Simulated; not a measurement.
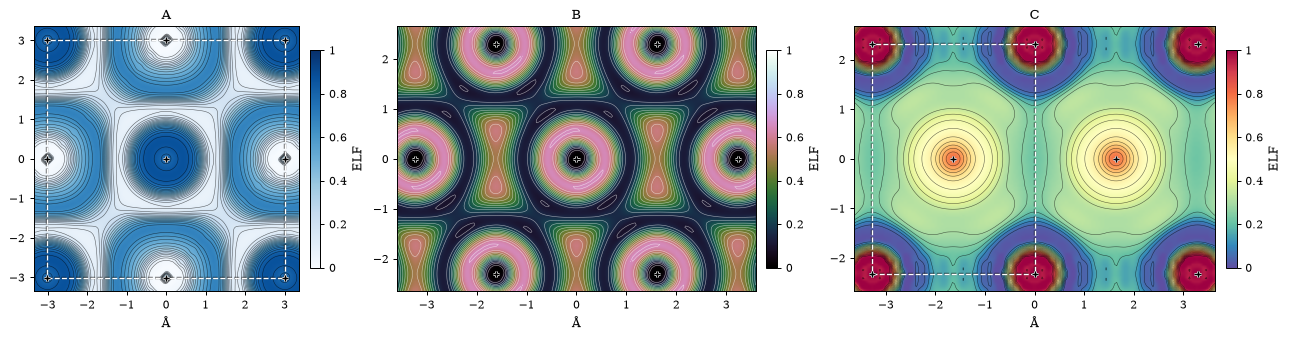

The electron localisation function of 3 systems, each on a plane through atoms (crosses mark nuclei in the plane).

These are results of DFT, r2SCAN, PAW with the program's default frozen-core files, scalar-relativistic, not measurements.

System 1: LuTe, the (010) plane of the conventional cell. Space group Fm-3m; a cell that goes back to a database of computed crystals (as listed there, or changed since), not necessarily the ambient phase; computed without spin polarisation.

```
Lu Te
1.0
     6.01382    0.00000    0.00000
     0.00000    6.01382    0.00000
     0.00000    0.00000    6.01382
Lu Te
4 4
Direct
  0.00000 0.00000 0.00000
  0.50000 0.50000 0.00000
  0.50000 0.00000 0.50000
  0.00000 0.50000 0.50000
  0.50000 0.00000 0.00000
  0.00000 0.50000 0.00000
  0.00000 0.00000 0.50000
  0.50000 0.50000 0.50000
```

System 2: Ti, the (011̄) plane of the conventional cell. Space group I4/mmm; a cell that goes back to a database of computed crystals (as listed there, or changed since), not necessarily the ambient phase; computed without spin polarisation.

```
Ti
1.0
     3.23550    0.00000    0.00000
     0.00000    3.23550    0.00000
     0.00000    0.00000    3.28415
Ti
2
Direct
  0.00000 0.00000 0.00000
  0.50000 0.50000 0.50000
```

System 3: LiHg, the (101̄) plane of the conventional cell. Space group Pm-3m; computed without spin polarisation.

```xyz
2
Lattice="3.2870 0.0000 0.0000 0.0000 3.2870 0.0000 0.0000 0.0000 3.2870" Properties=species:S:1:pos:R:3 pbc="T T T"
Li    0.0000    0.0000    0.0000
Hg    1.6435    1.6435    1.6435
```

**Match each panel to its system.**

Panel A is system 1, LuTe: the plane holds Lu and Te. Lu–Te (3.01 Å): the ELF peaks at about 0.70 in the valence shell of Te, 1.2 Å from its nucleus, and is about 0.40 at the midpoint. Panel B is system 2, Ti: the plane holds Ti. Ti–Ti (2.82 Å): the ELF is about 0.15 at the midpoint: no localised pair shows between them. Panel C is system 3, LiHg: the plane holds Li and Hg. Li–Hg (2.85 Å): the ELF is about 0.35 at the midpoint.

Time and hardware: 3 timed runs behind this took 9.5 to 46 s of wall time each, on one thread of Arm Neoverse V1 or Arm Neoverse V2. Launch command: `dft run input.yaml --threads 1 --pin off --max-ram 2048MiB --backend cpu --events-out ev --progress --plain --runs-dir out`. The hosts were shared with other jobs. The program was a development build.
